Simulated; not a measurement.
Given this structure:

```
CELL_PARAMETERS angstrom
4.01657 0.00000 0.00000
-2.00828 3.47845 0.00000
0.00000 0.00000 17.38450
ATOMIC_POSITIONS crystal
Ca 0.00000 0.00000 0.00000
Ca 0.00000 0.00000 0.50000
In 0.66667 0.33333 0.82934
In 0.33333 0.66667 0.32934
In 0.66667 0.33333 0.67066
In 0.33333 0.66667 0.17066
P 0.33333 0.66667 0.89679
P 0.66667 0.33333 0.39679
P 0.33333 0.66667 0.60321
P 0.66667 0.33333 0.10321
```

**What crystal do these data define?**

The structure is one of CaIn$_{2}$P$_{2}$. The lattice is primitive hexagonal and the space group P6_3/mmc (No. 194). The cell has 10 atoms, namely 2 Ca, 4 In, 4 P. The coordination shell of Ca holds six P in an octahedral arrangement at 2.93 Å. Each In atom has three P and one In in a distorted tetrahedral arrangement (2.60 Å to P, 2.76 Å to In) around it. Around each P lie three Ca and three In in a distorted octahedral arrangement (2.93 Å to Ca, 2.60 Å to In). With all bonds counted the structure is a three-dimensional framework. Leaving out the bonds to Ca, what remains is InP layers parallel to (001).

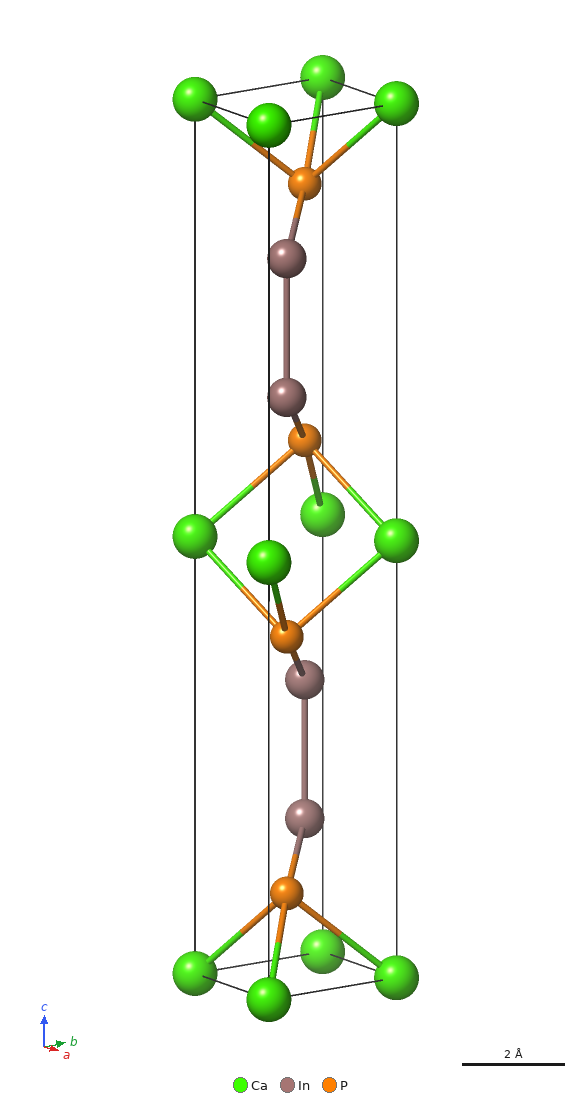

Structure drawing (ball-and-stick), viewed slightly off an axis. Lines trace the edges of the conventional unit cell. Colours: calcium green, indium brown, phosphorus orange.

The model is a measured structure from the Crystallography Open Database, scaled to 99.6 % of the listed volume; its atoms and cell weren't optimised. It was the input of a calculation with the program.

Time and hardware: the run behind this (10 atoms in its input) took 2.6 min of wall time on one thread (processor not recorded). The program was a development build.
